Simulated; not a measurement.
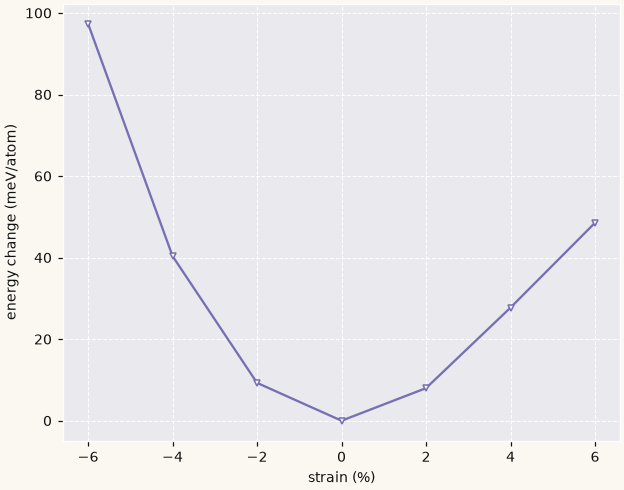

Plotted: energy change against strain.

Method: energy, stress and cell of a relaxed crystal along a series of strains, atoms and what the cell freedom names relaxed within the symmetry; stress is positive in compression; plane waves with PAW datasets, Γ-centred k mesh; energies extrapolated to zero smearing. Level: r2SCAN, no spin polarisation.

> For which of these solids was it computed?
A. Ca₃GeN, Pm-3m (No. 221), 22.0 Å³/atom, strain kind isotropic
B. Zr₂Au, I4/mmm (No. 139), 21.1 Å³/atom, strain kind clamped c
C. Ti₂Cd, I4/mmm (No. 139), 18.2 Å³/atom, strain kind biaxial ab

C, Ti₂Cd: energy change from 0.00 meV/atom to 97.38 meV/atom. The others give: Zr₂Au, energy change from 0.00 meV/atom to 22.58 meV/atom; Ca₃GeN, energy change from 0 meV/atom to 162 meV/atom.

For Ca₃GeN, limits of the calculation: no spin polarisation, a magnetic state may lie lower; odd electron count without spin.

For Ti₂Cd, limits of the calculation: stress is not monotonic along the series.

For Zr₂Au, limits of the calculation: given cell holds a small stress on this mesh.

Timing: 21 timed runs behind this (inputs of 5 to 6 atoms) took 13 s to 2.6 min of wall time each (median 70 s), on one thread of various AMD EPYC, Arm Neoverse and Intel Xeon processors. The hosts were shared with other jobs. The program was a development build.
